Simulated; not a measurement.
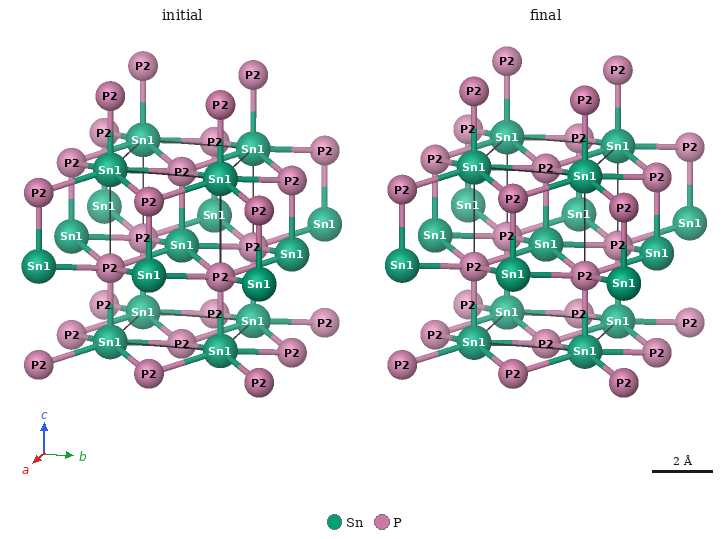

The structure of solid SnP (built on the SnP-type type) before (left) and after (right) a relaxation, at one scale.

The picture is a ball-and-stick view of the conventional cell (2 times the calculation's cell), seen slightly off an axis. Lengths and directions refer to the drawn axes.

Computed with an electronic-structure code, DFT PBE, scalar-relativistic, plane waves, PAW. (plane-wave cutoff 420 eV; k-point mesh 12 × 12 × 12; occupations gaussian; smearing width 0.05 eV; no spin polarisation; cell and atoms relaxed; force threshold 0.01 eV/Å; at most 60 steps)

> Summarise the run.

The largest moves relative to the cell, 0.014 Å, are those of Sn1 and P2. P2 goes along +c. By element the largest moves are P 0.014 Å, Sn 0.014 Å. The drawn cell changes as follows: a = b 3.844 → 3.865 Å (+0.6 %), c 5.983 → 6.090 Å (+1.8 %); the volume changes by +2.9 %. Among the contacts that change: Sn1–P2 2.561 → 2.635 Å, Sn1–P2 (another image) 2.752 → 2.764 Å. The space group stays I4mm (No. 107). Over 3 accepted moves (4 points after the start) the energy falls by 8.8 meV per atom. The largest force component goes from 0.36 to 0.0005 eV/Å. Pressure: 2.37 GPa at the start and 0.00 GPa at the end. The SCF was repeated once at an unchanged geometry on a basis and grid sized afresh for the cell, which shifted the energy by 0.2 meV per atom at most.

Cost: the PBE cell relaxation behind this (2 atoms in its input) took 25 s of wall time on 2 threads of Arm Neoverse V2, with a peak memory of 0.43 GiB. Command: `dft run input.yaml --threads 2 --pin off --max-ram 2662MiB --backend cpu --events-out ev --progress --plain --runs-dir out`. The host was shared, and the program was a development build.
